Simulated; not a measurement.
System: CdSe, space group Fm-3m (No. 225).

The given structure:
```yaml
crystal:
  lattice:
    - [0.00000, 2.87396, 2.87396]
    - [2.87396, 0.00000, 2.87396]
    - [2.87396, 2.87396, 0.00000]
  atoms:
    - { symbol: Cd, position: [0.00000, 0.00000, 0.00000] }
    - { symbol: Se, position: [0.50000, 0.50000, 0.50000] }
```

One of the inputs:
```
crystal:
  lattice:
    - [0.0, 2.873958, 2.873958]
    - [2.873958, 0.0, 2.873958]
    - [2.873958, 2.873958, 0.0]
  atoms:
    - { symbol: Cd, position: [0.0, 0.0, 0.0] }
    - { symbol: Se, position: [0.5, 0.5, 0.5] }
kpoints:
  mp_grid: { grid: [11, 11, 11] }
  band_path:
    path:
      - [0.0, 0.0, 0.0]
      - [0.5, 0.0, 0.5]
      - [0.625, 0.25, 0.625]
      - [0.375, 0.375, 0.75]
      - [0.0, 0.0, 0.0]
      - [0.5, 0.5, 0.5]
      - [0.5, 0.25, 0.75]
      - [0.5, 0.0, 0.5]
    npoints: 8
scf:
  occupations: { method: fermi_dirac, width: 0.05 }
hamiltonian:
  xc: pbesol
  pseudopotentials: { kind: all_electron, lapw: { basis_error: 0.0005 } }
output:
  forces: true
  stress: true
  eigenvalues: true
  populations: true
  dos: { projected: true, de: 0.2, e_range: [-14, 8] }
```

How it was computed, with an electronic-structure code: periodic Kohn-Sham DFT of a crystal at fixed atoms, scaled to the stated factor times the given cell, energy less spherical unpolarised free atoms. Level: PBEsol.

- method: all-electron LAPW
- relativity: scalar
- k mesh: 11×11×11
- occupations: Fermi–Dirac
- smearing width: 0.05 eV
- basis error target: 0.5 (meV/atom)
- nucleus: Gaussian

V(given) is 23.74 Å³/atom.

What does the calculation give for the energy less free atoms against V/V(given)? The V/V(given) takes the values 0.941, 0.980, 1.000, 1.020, 1.060.

The energy less free atoms rises from −2.9992 eV/atom at V/V(given) 0.941 to −2.9339 eV/atom at 1.060.

```
V/V(given)  energy less free atoms (eV/atom)
     0.941                           -2.9992
     0.980                           -2.9904
     1.000                           -2.9805
     1.020                           -2.9676
     1.060                           -2.9339
```

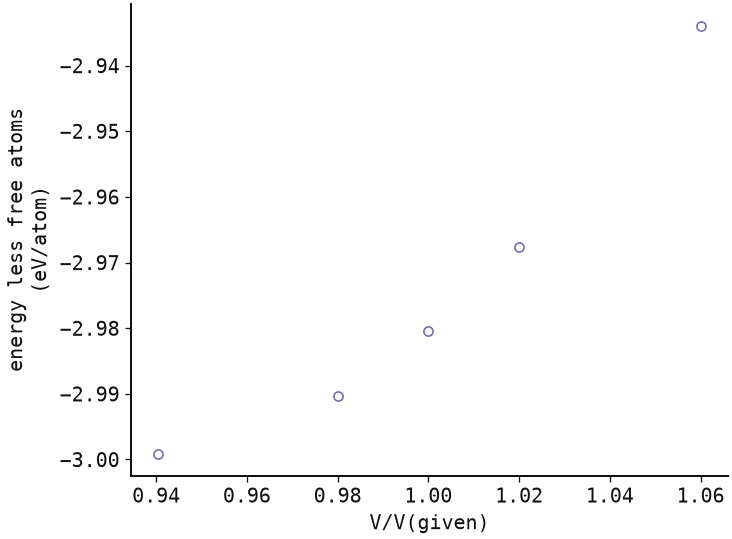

Keep in mind: the volumes run don't bracket the minimum of the energy, so any equilibrium value is extrapolated.

Run times: 4 timed runs behind this (inputs of 2 atoms) took 9.9 to 14 s of wall time each, on one thread (processor not recorded). The program was a development build.
